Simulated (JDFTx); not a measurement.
Geometry relaxation of SnSb (part 2 of 2)

Continued. System: SnSb (2 atoms in the cell). Method: Kohn-Sham DFT of a periodic cell, PBE with D3, PseudoDojo-SR-PBE-0.5-standard, no spin polarisation (JDFTx 1.7.0 (patched build)); cutoff 1088.45 eV, 6×6×6 k-mesh, fermi-dirac of 0.05 eV. The structure derives from an entry of the Crystallography Open Database.

Geometry of the input (Å; fractional positions):
```
2.1534  1.2433  3.5737
-2.1534  1.2433  3.5737
0.0000  -2.4865  3.5737
Sb 0.5000  0.5000  0.5000
Sn 0.0000  0.0000  0.0000
```

### Log, continued
```
# Energy components:
   Eewald =     -102.7912802853927730
       EH =       39.5848747374594438
     Eloc =     -120.2103426501840460
      Enl =      -41.7786294372483198
     EvdW =       -0.0176312165778495
      Exc =      -44.7888448623729971
 Exc_core =       21.6916066675881822
       KE =      100.2221784582618511
-------------------------------------
     Etot =     -148.0880685884665127
       TS =        0.0003413857929886
-------------------------------------
        F =     -148.0884099742594913

LatticeMinimize: Iter:   2  F: -148.088409974259491  |grad|_K:  6.322e-04  alpha:  1.000e+00  linmin: -4.051e-01

#--- Lowdin population analysis ---
# oxidation-state Sb +0.039
# oxidation-state Sn +0.011

Computing DFT-D3 correction:
# coordination-number Sb 5.254
# coordination-number Sn 5.254
# diagonal-C6 Sb 417.38
# diagonal-C6 Sn 336.10
EvdW_6 =   -0.007101
EvdW_8 =   -0.010532

-------- Electronic minimization -----------
Will mix electronic density at each iteration.
	FillingsUpdate:  mu: +0.373878372  nElectrons: 29.000000
	FillingsUpdate:  mu: +0.373912853  nElectrons: 29.000000
SCF: Cycle:  0   F: -148.088418615218188   dF: -6.752e-06   |Residual|: 1.214e-04   |deigs|: 3.018e-06
	FillingsUpdate:  mu: +0.373912783  nElectrons: 29.000000
SCF: Cycle:  1   F: -148.088418651702085   dF: -3.648e-08   |Residual|: 6.544e-05   |deigs|: 2.666e-06
	FillingsUpdate:  mu: +0.373912734  nElectrons: 29.000000
SCF: Cycle:  2   F: -148.088418673802977   dF: -2.210e-08   |Residual|: 1.059e-05   |deigs|: 2.936e-06
	FillingsUpdate:  mu: +0.373912665  nElectrons: 29.000000
SCF: Cycle:  3   F: -148.088418675332491   dF: -1.530e-09   |Residual|: 5.596e-06   |deigs|: 9.912e-07
	FillingsUpdate:  mu: +0.373912671  nElectrons: 29.000000
SCF: Cycle:  4   F: -148.088418675780730   dF: -4.482e-10   |Residual|: 1.184e-06   |deigs|: 1.939e-06
	FillingsUpdate:  mu: +0.373912668  nElectrons: 29.000000
SCF: Cycle:  5   F: -148.088418675909935   dF: -1.292e-10   |Residual|: 5.473e-07   |deigs|: 1.311e-06
SCF: Converged (|Delta E|<1.000000e-09 for 2 iters).

Setting wave functions to eigenvectors of Hamiltonian

Computing DFT-D3 correction:
# coordination-number Sb 5.254
# coordination-number Sn 5.254
# diagonal-C6 Sb 417.38
# diagonal-C6 Sn 336.10
EvdW_6 =   -0.007101
EvdW_8 =   -0.010532
# Lattice vectors:
R =
[      4.09315     -4.09315            0  ]
[      2.36318      2.36318     -4.72637  ]
[      6.74991      6.74991      6.74991  ]
unit cell volume = 391.746

# Strain tensor in Cartesian coordinates:
[   0.00584581            0            0  ]
[            0   0.00584581            0  ]
[            0            0 -0.000517849  ]

# Stress tensor in Cartesian coordinates [Eh/a0^3]:
[ -3.76195e-06            0            0  ]
[            0 -3.76195e-06            0  ]
[            0            0  7.30791e-06  ]

# Ionic positions in lattice coordinates:
ion Sb   0.500000000000000   0.500000000000000   0.500000000000000 1
ion Sn  -0.000000000000000  -0.000000000000000   0.000000000000000 1

# Forces in Cartesian coordinates:
force Sb  -0.000000000000000  -0.000000000000000  -0.000000000000000 1
force Sn   0.000000000000000   0.000000000000000  -0.000000000000000 1

# Energy components:
   Eewald =     -102.7946731465508208
       EH =       39.5831258319713299
     Eloc =     -120.2052814002867791
      Enl =      -41.7785839044557648
     EvdW =       -0.0176329436743590
      Exc =      -44.7889188487698178
 Exc_core =       21.6916066832752890
       KE =      100.2222856706282101
-------------------------------------
     Etot =     -148.0880720578626892
       TS =        0.0003466180472434
-------------------------------------
        F =     -148.0884186759099350

LatticeMinimize: Iter:   3  F: -148.088418675909935  |grad|_K:  4.858e-04  alpha:  1.000e+00  linmin: -9.991e-01

#--- Lowdin population analysis ---
# oxidation-state Sb +0.039
# oxidation-state Sn +0.011

Computing DFT-D3 correction:
# coordination-number Sb 5.254
# coordination-number Sn 5.254
# diagonal-C6 Sb 417.38
# diagonal-C6 Sn 336.10
EvdW_6 =   -0.007101
EvdW_8 =   -0.010533

-------- Electronic minimization -----------
Will mix electronic density at each iteration.
	FillingsUpdate:  mu: +0.373912668  nElectrons: 29.000000
	FillingsUpdate:  mu: +0.373872202  nElectrons: 29.000000
SCF: Cycle:  0   F: -148.088431343619277   dF: -6.900e-05   |Residual|: 4.254e-04   |deigs|: 2.644e-05
	FillingsUpdate:  mu: +0.373872629  nElectrons: 29.000000
SCF: Cycle:  1   F: -148.088431567259249   dF: -2.236e-07   |Residual|: 2.298e-04   |deigs|: 6.914e-06
	FillingsUpdate:  mu: +0.373872910  nElectrons: 29.000000
SCF: Cycle:  2   F: -148.088431642251663   dF: -7.499e-08   |Residual|: 2.808e-05   |deigs|: 5.286e-06
	FillingsUpdate:  mu: +0.373872777  nElectrons: 29.000000
SCF: Cycle:  3   F: -148.088431651896315   dF: -9.645e-09   |Residual|: 1.022e-05   |deigs|: 1.643e-06
	FillingsUpdate:  mu: +0.373872805  nElectrons: 29.000000
SCF: Cycle:  4   F: -148.088431655345431   dF: -3.449e-09   |Residual|: 2.133e-06   |deigs|: 3.115e-06
	FillingsUpdate:  mu: +0.373872799  nElectrons: 29.000000
SCF: Cycle:  5   F: -148.088431656052677   dF: -7.072e-10   |Residual|: 1.013e-06   |deigs|: 1.559e-06
	FillingsUpdate:  mu: +0.373872821  nElectrons: 29.000000
SCF: Cycle:  6   F: -148.088431656523909   dF: -4.712e-10   |Residual|: 2.959e-07   |deigs|: 2.556e-06
SCF: Converged (|Delta E|<1.000000e-09 for 2 iters).

Setting wave functions to eigenvectors of Hamiltonian

Computing DFT-D3 correction:
# coordination-number Sb 5.254
# coordination-number Sn 5.254
# diagonal-C6 Sb 417.38
# diagonal-C6 Sn 336.10
EvdW_6 =   -0.007101
EvdW_8 =   -0.010533
# Lattice vectors:
R =
[      4.10454     -4.10454            0  ]
[      2.36976      2.36976     -4.73951  ]
[      6.71242      6.71242      6.71242  ]
unit cell volume = 391.74

# Strain tensor in Cartesian coordinates:
[   0.00864361            0            0  ]
[            0   0.00864361 -3.00561e-14  ]
[            0  -3.0387e-14  -0.00606866  ]

# Stress tensor in Cartesian coordinates [Eh/a0^3]:
[ -3.77937e-07            0            0  ]
[            0 -3.77937e-07            0  ]
[            0            0  5.03502e-07  ]

# Ionic positions in lattice coordinates:
ion Sb   0.500000000000000   0.500000000000000   0.500000000000000 1
ion Sn   0.000000000000000   0.000000000000000  -0.000000000000000 1

# Forces in Cartesian coordinates:
force Sb  -0.000000000000000   0.000000000000000  -0.000000000000000 1
force Sn  -0.000000000000000  -0.000000000000000   0.000000000000000 1

# Energy components:
   Eewald =     -102.7944024864101920
       EH =       39.5835602314544772
     Eloc =     -120.2060079644839732
      Enl =      -41.7785721166518442
     EvdW =       -0.0176334926965824
      Exc =      -44.7889444910594250
 Exc_core =       21.6916066499101348
       KE =      100.2223178293061352
-------------------------------------
     Etot =     -148.0880758406312339
       TS =        0.0003558158926768
-------------------------------------
        F =     -148.0884316565239089

LatticeMinimize: Iter:   4  F: -148.088431656523909  |grad|_K:  3.946e-05  alpha:  1.000e+00  linmin: -9.803e-01

#--- Lowdin population analysis ---
# oxidation-state Sb +0.039
# oxidation-state Sn +0.011

Computing DFT-D3 correction:
# coordination-number Sb 5.253
# coordination-number Sn 5.253
# diagonal-C6 Sb 417.38
# diagonal-C6 Sn 336.10
EvdW_6 =   -0.007099
EvdW_8 =   -0.010532

-------- Electronic minimization -----------
Will mix electronic density at each iteration.
	FillingsUpdate:  mu: +0.373872821  nElectrons: 29.000000
	FillingsUpdate:  mu: +0.373767944  nElectrons: 29.000000
SCF: Cycle:  0   F: -148.088431714555696   dF: -4.883e-07   |Residual|: 3.331e-05   |deigs|: 1.288e-06
	FillingsUpdate:  mu: +0.373768763  nElectrons: 29.000000
SCF: Cycle:  1   F: -148.088431730478362   dF: -1.592e-08   |Residual|: 2.298e-05   |deigs|: 2.641e-06
	FillingsUpdate:  mu: +0.373770189  nElectrons: 29.000000
SCF: Cycle:  2   F: -148.088431732539220   dF: -2.061e-09   |Residual|: 8.649e-06   |deigs|: 5.644e-06
	FillingsUpdate:  mu: +0.373769859  nElectrons: 29.000000
SCF: Cycle:  3   F: -148.088431732964210   dF: -4.250e-10   |Residual|: 2.578e-06   |deigs|: 1.592e-06
	FillingsUpdate:  mu: +0.373769914  nElectrons: 29.000000
SCF: Cycle:  4   F: -148.088431733087845   dF: -1.236e-10   |Residual|: 1.019e-06   |deigs|: 6.712e-07
SCF: Converged (|Delta E|<1.000000e-09 for 2 iters).

Setting wave functions to eigenvectors of Hamiltonian

Computing DFT-D3 correction:
# coordination-number Sb 5.253
# coordination-number Sn 5.253
# diagonal-C6 Sb 417.38
# diagonal-C6 Sn 336.10
EvdW_6 =   -0.007099
EvdW_8 =   -0.010532
# Lattice vectors:
R =
[      4.10573     -4.10573            0  ]
[      2.37045      2.37045     -4.74089  ]
[      6.70973      6.70973      6.70973  ]
unit cell volume = 391.811

# Strain tensor in Cartesian coordinates:
[   0.00893712            0            0  ]
[            0   0.00893712 -3.20748e-14  ]
[            0 -3.23681e-14  -0.00646701  ]

# Stress tensor in Cartesian coordinates [Eh/a0^3]:
[  2.41383e-07            0            0  ]
[            0  2.41383e-07            0  ]
[            0            0    2.922e-07  ]

# Ionic positions in lattice coordinates:
ion Sb   0.500000000000000   0.500000000000000   0.500000000000000 1
ion Sn   0.000000000000000   0.000000000000000  -0.000000000000000 1

# Forces in Cartesian coordinates:
force Sb  -0.000000000000000  -0.000000000000000  -0.000000000000000 1
force Sn  -0.000000000000000   0.000000000000000  -0.000000000000000 1

# Energy components:
   Eewald =     -102.7881874564987044
       EH =       39.5870835419647022
     Eloc =     -120.2156313293145047
      Enl =      -41.7786331225961618
     EvdW =       -0.0176310929030164
      Exc =      -44.7888425867042770
 Exc_core =       21.6916066479432921
       KE =      100.2221596181687175
-------------------------------------
     Etot =     -148.0880757799399134
       TS =        0.0003559531479235
-------------------------------------
        F =     -148.0884317330878446

LatticeMinimize: Iter:   5  F: -148.088431733087845  |grad|_K:  2.415e-05  alpha:  1.000e+00  linmin:  9.055e-02

#--- Lowdin population analysis ---
# oxidation-state Sb +0.039
# oxidation-state Sn +0.011

Computing DFT-D3 correction:
# coordination-number Sb 5.256
# coordination-number Sn 5.256
# diagonal-C6 Sb 417.38
# diagonal-C6 Sn 336.10
EvdW_6 =   -0.007102
EvdW_8 =   -0.010534

-------- Electronic minimization -----------
Will mix electronic density at each iteration.
	FillingsUpdate:  mu: +0.373769914  nElectrons: 29.000000
	FillingsUpdate:  mu: +0.373999233  nElectrons: 29.000000
SCF: Cycle:  0   F: -148.088431670976433   dF: -1.018e-07   |Residual|: 1.985e-05   |deigs|: 4.900e-07
	FillingsUpdate:  mu: +0.373997656  nElectrons: 29.000000
SCF: Cycle:  1   F: -148.088431715506630   dF: -4.453e-08   |Residual|: 1.973e-05   |deigs|: 5.298e-06
	FillingsUpdate:  mu: +0.373996856  nElectrons: 29.000000
SCF: Cycle:  2   F: -148.088431716218309   dF: -7.117e-10   |Residual|: 1.295e-05   |deigs|: 3.546e-06
	FillingsUpdate:  mu: +0.373994923  nElectrons: 29.000000
SCF: Cycle:  3   F: -148.088431716566873   dF: -3.486e-10   |Residual|: 8.442e-06   |deigs|: 7.760e-06
SCF: Converged (|Delta E|<1.000000e-09 for 2 iters).

Setting wave functions to eigenvectors of Hamiltonian

Computing DFT-D3 correction:
# coordination-number Sb 5.256
# coordination-number Sn 5.256
# diagonal-C6 Sb 417.38
# diagonal-C6 Sn 336.10
EvdW_6 =   -0.007102
EvdW_8 =   -0.010534
LatticeMinimize: 	Wolfe criterion not satisfied: alpha: 1  (E-E0)/|gdotd0|: 0.40456  gdotd/gdotd0: -1.28918 (taking cubic step)

Computing DFT-D3 correction:
# coordination-number Sb 5.254
# coordination-number Sn 5.254
# diagonal-C6 Sb 417.38
# diagonal-C6 Sn 336.10
EvdW_6 =   -0.007100
EvdW_8 =   -0.010532

-------- Electronic minimization -----------
Will mix electronic density at each iteration.
	FillingsUpdate:  mu: +0.373994923  nElectrons: 29.000000
	FillingsUpdate:  mu: +0.373833641  nElectrons: 29.000000
SCF: Cycle:  0   F: -148.088431710156357   dF: -4.215e-08   |Residual|: 1.341e-05   |deigs|: 4.226e-07
	FillingsUpdate:  mu: +0.373834723  nElectrons: 29.000000
SCF: Cycle:  1   F: -148.088431740361585   dF: -3.021e-08   |Residual|: 1.117e-05   |deigs|: 3.413e-06
	FillingsUpdate:  mu: +0.373835895  nElectrons: 29.000000
SCF: Cycle:  2   F: -148.088431740627357   dF: -2.658e-10   |Residual|: 3.045e-06   |deigs|: 4.584e-06
	FillingsUpdate:  mu: +0.373836425  nElectrons: 29.000000
SCF: Cycle:  3   F: -148.088431740713474   dF: -8.612e-11   |Residual|: 3.015e-06   |deigs|: 1.755e-06
SCF: Converged (|Delta E|<1.000000e-09 for 2 iters).

Setting wave functions to eigenvectors of Hamiltonian

Computing DFT-D3 correction:
# coordination-number Sb 5.254
# coordination-number Sn 5.254
# diagonal-C6 Sb 417.38
# diagonal-C6 Sn 336.10
EvdW_6 =   -0.007100
EvdW_8 =   -0.010532
# Lattice vectors:
R =
[      4.10558     -4.10558            0  ]
[      2.37036      2.37036     -4.74072  ]
[      6.70942      6.70942      6.70942  ]
unit cell volume = 391.765

# Strain tensor in Cartesian coordinates:
[   0.00890086            0            0  ]
[            0   0.00890086  -3.2356e-14  ]
[            0 -3.26052e-14  -0.00651263  ]

# Stress tensor in Cartesian coordinates [Eh/a0^3]:
[ -3.00717e-08            0            0  ]
[            0 -3.00717e-08            0  ]
[            0            0 -1.27359e-09  ]

# Ionic positions in lattice coordinates:
ion Sb   0.500000000000000   0.500000000000000   0.500000000000000 1
ion Sn   0.000000000000000   0.000000000000000  -0.000000000000000 1

# Forces in Cartesian coordinates:
force Sb  -0.000000000000000   0.000000000000000   0.000000000000000 1
force Sn   0.000000000000000  -0.000000000000000  -0.000000000000000 1

# Energy components:
   Eewald =     -102.7922234471444085
       EH =       39.5847852531267961
     Eloc =     -120.2093640904799940
      Enl =      -41.7785872950437067
     EvdW =       -0.0176326581936819
      Exc =      -44.7889062394469093
 Exc_core =       21.6916066485157693
       KE =      100.2222460541948834
-------------------------------------
     Etot =     -148.0880757744712923
       TS =        0.0003559662421763
-------------------------------------
        F =     -148.0884317407134745

LatticeMinimize: Iter:   6  F: -148.088431740713474  |grad|_K:  2.286e-06  alpha:  2.951e-01  linmin:  7.618e-01
LatticeMinimize: Converged (|Delta F|<1.000000e-06 for 2 iters).

#--- Lowdin population analysis ---
# oxidation-state Sb +0.039
# oxidation-state Sn +0.011

Dumping 'run.eigStats' ...
	eMin: -0.680972 at state 12 ( [ +0.000000 +0.500000 +0.500000 ] spin 0 )
	HOMO: +0.373008 at state 31 ( [ +0.500000 +0.500000 +0.500000 ] spin 0 )
	mu  : +0.373836
	LUMO: +0.382064 at state 8 ( [ +0.000000 +0.166667 -0.166667 ] spin 0 )
	eMax: +0.815150 at state 23 ( [ +0.166667 +0.500000 -0.333333 ] spin 0 )
	HOMO-LUMO gap: +0.009056
	Optical gap  : +0.029329 at state 7 ( [ +0.000000 +0.166667 -0.333333 ] spin 0 )
Done!
```

### Trajectory as extended XYZ (Å, eV, eV/Å), 7 frames, from step=0 to step=6
```
2
Lattice="2.1534 1.2433 3.5737 -2.1534 1.2433 3.5737 0.0000 -2.4866 3.5737" Properties=species:S:1:pos:R:3:forces:R:3 step=0 energy=-4029.68921
Sb    0.0000    0.0000    5.3606    0.0000   0.0000   0.0000
Sn    0.0000    0.0000    0.0000    0.0000   0.0000   0.0000
2
Lattice="2.1547 1.2440 3.5744 -2.1547 1.2440 3.5744 0.0000 -2.4881 3.5744" Properties=species:S:1:pos:R:3:forces:R:3 step=1 energy=-4029.68957
Sb    0.0000    0.0000    5.3617    0.0000   0.0000   0.0000
Sn    0.0000    0.0000    0.0000    0.0000   0.0000   0.0000
2
Lattice="2.1642 1.2495 3.5783 -2.1642 1.2495 3.5783 0.0000 -2.4990 3.5783" Properties=species:S:1:pos:R:3:forces:R:3 step=2 energy=-4029.69092
Sb    0.0000    0.0000    5.3674    0.0000   0.0000   0.0000
Sn    0.0000    0.0000    0.0000    0.0000   0.0000   0.0000
2
Lattice="2.1660 1.2505 3.5719 -2.1660 1.2505 3.5719 0.0000 -2.5011 3.5719" Properties=species:S:1:pos:R:3:forces:R:3 step=3 energy=-4029.69116
Sb    0.0000    0.0000    5.3578    0.0000   0.0000   0.0000
Sn    0.0000    0.0000    0.0000    0.0000   0.0000   0.0000
2
Lattice="2.1720 1.2540 3.5521 -2.1720 1.2540 3.5521 0.0000 -2.5080 3.5521" Properties=species:S:1:pos:R:3:forces:R:3 step=4 energy=-4029.69151
Sb    0.0000    0.0000    5.3281    0.0000   0.0000   0.0000
Sn    0.0000    0.0000    0.0000    0.0000   0.0000   0.0000
2
Lattice="2.1727 1.2544 3.5506 -2.1727 1.2544 3.5506 0.0000 -2.5088 3.5506" Properties=species:S:1:pos:R:3:forces:R:3 step=5 energy=-4029.69151
Sb    0.0000    0.0000    5.3260    0.0000   0.0000   0.0000
Sn    0.0000    0.0000    0.0000    0.0000   0.0000   0.0000
2
Lattice="2.1726 1.2543 3.5505 -2.1726 1.2543 3.5505 0.0000 -2.5087 3.5505" Properties=species:S:1:pos:R:3:forces:R:3 step=6 energy=-4029.69151
Sb    0.0000    0.0000    5.3257    0.0000   0.0000   0.0000
Sn    0.0000    0.0000    0.0000    0.0000   0.0000   0.0000
```

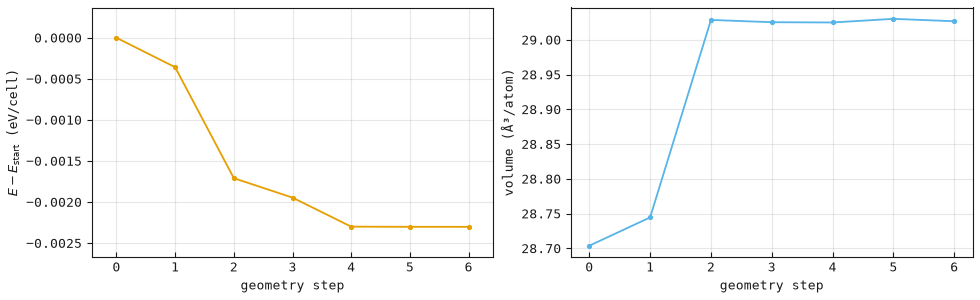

*Progress of the relaxation, step by step (steps are counted from 0).*

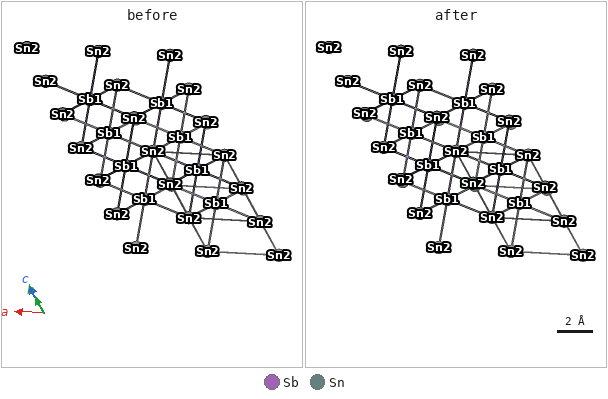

*Before (left) and after (right) the relaxation, at one scale (ball-and-stick view of the reduced cell, repeated 2 × 2 × 2, seen at an oblique angle).*

The atoms keep their places relative to the cell (all moves are under 0.005 Å). The drawn cell changes as follows: a = b 4.307 → 4.345 Å (+0.9 %), c 4.354 → 4.347 Å (−0.1 %), α 60.4° → 60.0°, β 60.4° → 60.0°; the volume changes by +1.1 %. Distances before and after: Sb1–Sn2 3.062 → 3.073 Å. The space group (tolerance 0.01 Å) goes from R-3m (No. 166) to Fm-3m (No. 225). Over 6 geometry steps the energy falls by 2.3 meV per cell of the calculation. All forces vanish by symmetry, so only the cell relaxes. (Atoms are counted from 1 in the order of the input.)

### Summary

```json
{"quantity": "outcome", "value": "converged"}
{"quantity": "space group (tolerance 0.01 Å)", "value": "R-3m (166) → Fm-3m (225)"}
{"quantity": "electrons treated", "value": "29"}
{"quantity": "free energy", "value": "−4029.6915 eV"}
{"quantity": "Fermi energy", "value": "10.173 eV"}
{"quantity": "gap on the k-point mesh", "value": "none (metallic)"}
{"quantity": "pressure", "value": "0.00 GPa"}
{"quantity": "final volume", "value": "58.05 Å³"}
{"quantity": "largest force (length of the vector) at the end", "value": "under 0.001 eV/Å"}
{"quantity": "final cell", "value": "a = 4.347 Å, b = 4.347 Å, c = 4.347 Å, α = 59.97°, β = 59.97°, γ = 59.97°"}
```

Hardware used: one thread of Intel Xeon Platinum 8488C (Sapphire Rapids). The host was shared with other jobs.
